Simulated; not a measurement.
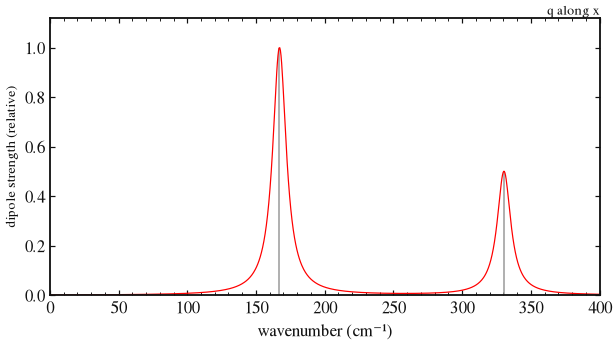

Polar optical modes, transverse and longitudinal, approaching the zone centre along x for LiBr, space group Fm-3m (No. 225). Lines are broadened by Lorentzians of 12 cm⁻¹ full width; the spectrum is scaled to its strongest line.

The transverse (TO, twofold) lines lie at 167.1 and the longitudinal (LO) ones at 330.4 cm⁻¹, the same along x, y and z by the cubic symmetry.

Method: optical phonons of an insulator on the approach to the zone centre along x, y and z with the field of polar modes, imaginary frequencies are negative; plane waves with PAW datasets. Level: PBEsol, no spin polarisation.

wave cutoff 420 eV; k mesh 8×8×8; occupations fixed; volume relative to the relaxed cell 1.02.

Starting cell:
```yaml
crystal:
  lattice:
    - [0.00000, 2.72343, 2.72343]
    - [2.72343, 0.00000, 2.72343]
    - [2.72343, 2.72343, 0.00000]
  atoms:
    - { symbol: Li, position: [0.00000, 0.00000, 0.00000] }
    - { symbol: Br, position: [0.50000, 0.50000, 0.50000] }
```

Input of the run:
```
crystal:
  lattice:
    - [0.0, 2.7234342405, 2.7234342405]
    - [2.7234342405, 0.0, 2.7234342405]
    - [2.7234342405, 2.7234342405, 0.0]
  atoms:
    - { symbol: Li, position: [0.0, 0.0, 0.0] }
    - { symbol: Br, position: [0.5, 0.5, 0.5] }
basis:
  ecutwfc: 420
kpoints:
  mp_grid: { grid: [8, 8, 8] }
hamiltonian:
  xc: pbesol
scf:
  occupations: { method: fixed }
output:
  eigenvalues: true
phonons:
  method: dfpt
  dielectric: true
  rigid_motions: translations
  eigenvectors: true
```

Command:
```bash
dft run input.yaml --threads 1 --pin off --max-ram 1228MiB --backend cpu --events-out ev --progress --plain --runs-dir out
```

The PBEsol phonon run behind this took 65 s (wall time) on one thread (processor not recorded). The program was a development build.
